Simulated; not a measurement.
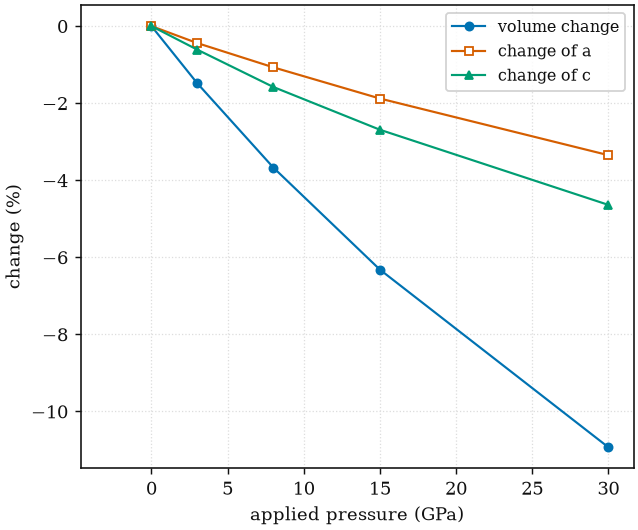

The plot gives the computed volume change, change of a and change of c against applied pressure for Ni₂Ge, space group P6_3/mmc (No. 194).

Cell as given: a = 3.978 Å, b = 3.978 Å, c = 5.037 Å, α = 90.00°, β = 90.00°, γ = 120.00°; 6 atoms.

Computed with an electronic-structure code: volume, enthalpy and cell of a crystal along a series of hydrostatic pressures at zero temperature, keeping its symmetry; changes are against the given cell; the k mesh follows the cell and the gap; plane waves with PAW datasets, Γ-centred k mesh. Level: r2SCAN, no spin polarisation.

wave cutoff 500 eV; occupations Gaussian; k mesh at zero pressure 12×12×8; smearing width at zero pressure 0.1 eV.

The change of b equals the change of a.

The point at applied pressure −3 GPa is left out of the plot. What does the calculation give there?

```
applied pressure (GPa)  volume change (%)  change of a (%)  change of c (%)
                    -3               1.62             0.46             0.69
```

Limits of the calculation: no spin polarisation, a magnetic state may lie lower.

Timing: 6 timed runs behind this (inputs of 6 atoms) needed 3.4 to 7.6 min of wall time each (median 5.8 min), on one thread of Intel Xeon Platinum 8259CL (Skylake/Cascade Lake) or Intel Xeon at 2.5 GHz (Skylake/Cascade Lake). Among them: r2SCAN cell relaxation, 3.4 min. The hosts were shared with other jobs. The program was a development build.
